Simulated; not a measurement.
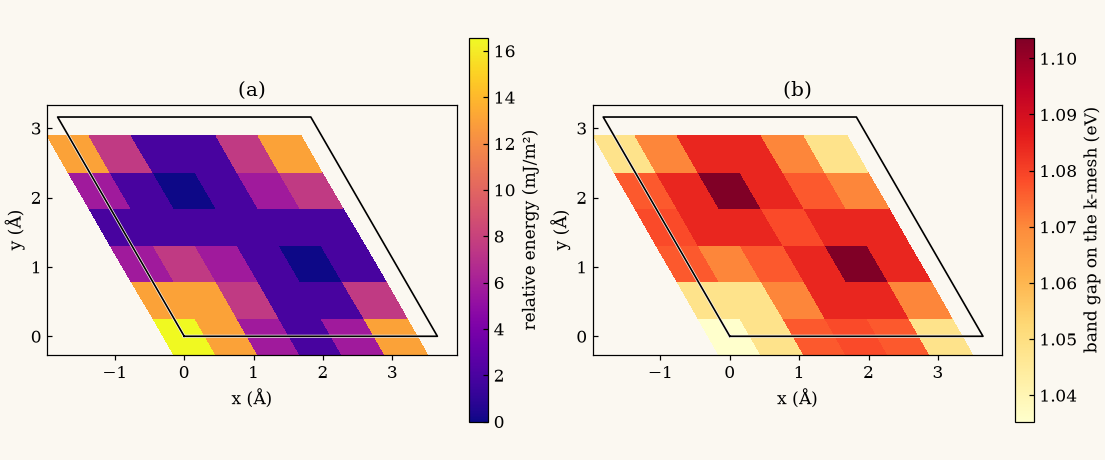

A bilayer of two ZrS₂ sheets (1T type), the upper one turned by 180 degrees about the normal (6 atoms in the cell). The upper layer of a bilayer is slid over the lower one; relaxed at each slide: nothing; the origin of the map has S4 above S3; the distance between the facing planes is held at 3.64 Å. Places are given modulo a cell vector. The map is drawn in real space over the plane of the slide. The scan uses a 6 × 6 grid; 7 points were computed and 29 follow by symmetry. Energies are in mJ/m², from the lowest grid point. At a held distance the lowest stacking need not be the one that binds best once the distance relaxes. Level of theory: DFT PBE+D3(BJ), scalar-relativistic, plane waves, PAW. Settings: cutoff 420 eV, k-mesh 9×9×1, gaussian smearing 0.05 eV, no spin polarisation.

Panel (a) is the energy; panel (b) is the computed band gap on the k-mesh, in eV.

In the figure: one coloured cell a grid point, the outline of one cell of the plane.

Q: How does the band gap on the k-mesh vary over the map, and what is it at the lowest grid point?

A: It runs from 1.04 eV at (0/6, 0/6) of the cell vectors to 1.10 eV at (2/6, 4/6) of the cell vectors. At the lowest grid point, (2/6, 4/6) of the cell vectors, it is 1.10 eV.

PAW datasets: the set soft_1.

Run time: the run behind this (6 atoms in its input) took 88 s (wall time) on one thread of Intel Xeon 6975P-C (Granite Rapids). Launch command: `dft run input.yaml --threads 1 --pin off --max-ram 3072MiB --backend cpu --events-out ev --progress --plain --runs-dir out`. The host was shared, and the program was a development build.
